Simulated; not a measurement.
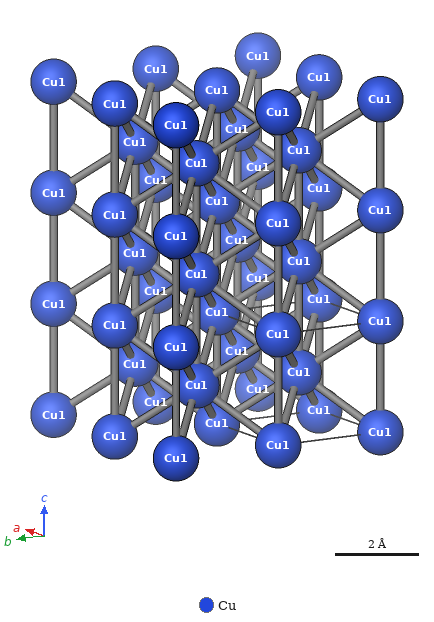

The structure as given in the input (ball-and-stick view of the cell 2 times as large as that of the calculation, set on its symmetry axes, repeated 2 × 2 × 3, seen at an oblique angle; atoms are numbered from 1 in the order of the input). An atom can appear more than once, as a periodic image.

# Cu: a failed or faulty run and its cure

System: Cu (I4/mmm, 1 atom in the cell).
Method of run 1: DFT r2SCAN, scalar-relativistic, plane waves, PAW.

The structure derives from a Materials Project entry. Text and figures count atoms from 1; the logs count them from 0 in places.

### The input, run 1
```yaml
crystal:
  lattice:
    - [-1.44279332, 1.44279332, 1.37608145]
    - [1.44279332, -1.44279332, 1.37608145]
    - [1.44279332, 1.44279332, -1.37608145]
  atoms:
    - { symbol: Cu, position: [0.0, 0.0, 0.0] }
basis:
  ecutwfc: 25
kpoints:
  mp_grid: { grid: [20, 20, 20] }
hamiltonian:
  xc: r2scan
scf:
  occupations: { method: gaussian, width: 0.1 }
  max_iter: 82
output:
  forces: true
  stress: true
  eigenvalues: true
```

Launched with:
```bash
dft run input.yaml --threads 1 --pin off --max-ram 2560MiB --backend cpu --events-out ev --progress --plain --runs-dir out
```

Hardware: 1 thread of Intel Xeon @ 2.50GHz (Skylake/Cascade Lake), 192 GiB of memory available, shared host.

### Output (run 1)
```
Error: inconsistent input (basis.ecutwfc, kpoints): the smallest per-k basis holds n_pw = 1 plane waves (k-point 0, counted from 0 among those solved) but the deck needs at least 11 band(s) per channel, and no run solves more bands than the smallest per-k basis has plane waves; raise basis.ecutwfc until the smallest per-k basis, which caps the automatic band count, holds at least 11 plane waves
```

What should be changed in this input?

The program refused the input: “inconsistent input (basis.ecutwfc, kpoints): the smallest per-k basis holds n_pw = 1 plane waves (k-point 0, counted from 0 among those solved) but the deck needs at least 11 band(s) per channel, and no run solves more bands than the smallest per-k basis has plane waves …”

A run of the same system that converges differs from this input as follows (lines with − go, lines with + come):
```diff
-  ecutwfc: 25
+  ecutwfc: 500
-  max_iter: 82
+  populations: true
```

### Output, shortened to warnings, some set-up lines, iterations and results (run 2)
```
Basis set: ecut = 500 eV, 313 PW (Γ), exchange–correlation on 72×72×72 points (64 copies of the dense FFT grid, shifted against one another)
Symmetry: 16 space group operations
k-points: 641 of 8000
Initial density: superposition of atomic densities (neutral atoms: chi_scale 0, normalization atom), corrected by the library's trained network
[...]
SCF iter   1: F=—  HF=-6631.218920 eV  |F-HF|=—  |Δ(HF+E_count)|=         —  Δρ=3.94e-2  dr2=9.70e-2  dr2_τ=7.33e-4  ethr=1.77e-3  ⟨swp⟩=5.2  Hψ=44804  notcnv=0
SCF iter   2: F=—  HF=-6631.229580 eV  |F-HF|=—  |Δ(HF+E_count)|=   1.07e-2  Δρ=3.85e-2  dr2=9.15e-2  dr2_τ=1.04e-3  ethr=5.11e-4  ⟨swp⟩=2.4  Hψ=20599  notcnv=0  defer=272
SCF iter   3: F=—  HF=-6631.201067 eV  |F-HF|=—  |Δ(HF+E_count)|=   2.85e-2  Δρ=4.11e-3  dr2=1.10e-3  dr2_τ=8.27e-6  ethr=4.81e-4  ⟨swp⟩=2.1  Hψ=15011  notcnv=0  defer=272
SCF iter   4: F=—  HF=-6631.200987 eV  |F-HF|=—  |Δ(HF+E_count)|=   8.02e-5  Δρ=3.85e-4  dr2=1.40e-5  dr2_τ=5.41e-7  ethr=5.79e-6  ⟨swp⟩=1.5  Hψ=11165  notcnv=0  defer=271
SCF iter   5: F=—  HF=-6631.200988 eV  |F-HF|=—  |Δ(HF+E_count)|=   7.40e-7  Δρ=1.63e-4  dr2=1.41e-6  dr2_τ=4.16e-8  ethr=7.34e-8  ⟨swp⟩=2.2  Hψ=11837  notcnv=0  defer=271
SCF iter   6: F=—  HF=-6631.200991 eV  |F-HF|=—  |Δ(HF+E_count)|=   2.84e-6  Δρ=4.15e-5  dr2=1.23e-7  dr2_τ=1.62e-9  ethr=7.43e-9  ⟨swp⟩=2.0  Hψ=12276  notcnv=0  defer=271
SCF iter   7: F=-6631.200991 eV  HF=-6631.200991 eV  |F-HF|=9.19e-10  |Δ(HF+E_count)|=   2.36e-8  Δρ=4.10e-6  dr2=9.06e-10  dr2_τ=2.69e-11  ethr=5.26e-10  ⟨swp⟩=5.9  Hψ=38252 …
SCF 1 converged in 7 iterations: F = -6631.200991 eV  dr2 = 9.06e-10
SCF converged after 7 iterations
Free energy (F): -6631.200991 eV
Harris-Foulkes:  -6631.200991 eV  (|F-HF|=9.19e-10)
Internal energy: -6631.198748 eV  (E = F + TS)
E sigma→0 (E₀):  -6631.199869 eV
Entropy (-TS):   -0.002243 eV (-2.243 meV/atom)
Fermi energy:    17.222073 eV
--- Per-component energies (eV) ---
  E_band       = -375.453269
  E_kinetic    = 299.994164
  E_local      = -4004.880531  (includes V_loc(G=0)·N_el)
  E_nonlocal   = 395.530966
  E_hartree    = 1770.532172
  E_xc         = -83.903234
  E_vxc        = -124.824480  (∫ρ·V_xc dr)
  E_paw        = -1678.236681  (= ΣΔE_a)
  E_vpaw       = -491.324744  (= ΣTr[D̂ρ^β])
  E_aug_tail   = 0.000155  (compensation charges beyond the density's cutoff)
  E_vtau       = 8.984287  (kinetic-family band-sum trace: ∫τ·v_τ [+ j·A + Jᵃ·Aᵃ] dr)
  E_ewald      = -3329.934651
  E_core_change = -0.301108  (= ΣΔE_core)
  E_smearing   = -0.002243  (= −TS)
  E_closure    = 0.000000  (closes the sum)
  Σ components = -6631.200991   (vs F -6631.200991, Δ=0.00e0)
--- Forces (eV/Å), atoms counted from 1 ---
  atom   1  Cu     0.00000000     0.00000000     0.00000000
  max |Σ_I F_I| component: 8.01e-32 eV/Å
--- Stress (GPa, compression-positive) ---
        0.403326       0.000000      -0.000000
        0.000000       0.403326       0.000000
        0.000000       0.000000       0.069859
  P = ⅓ Tr σ = 0.2922 GPa (2.922 kbar)
--- Löwdin populations: 1 site ---
  site symbol       q [e]
     0     Cu     18.8314
  spilling = 0.008872 (of n_electrons = 19.000000)
```

### The two runs side by side

```tsv
quantity	run 1	run 2
outcome	refused	converged
free energy per atom (eV)	–	−6631.2010
gap on the mesh (eV)	–	0.00
pressure (GPa)	–	0.29
volume per atom (Å³)	–	11.46
largest force (eV/Å)	–	0.000
SCF iterations	–	7
irreducible k-points	–	641
plane waves at Γ	–	313
```
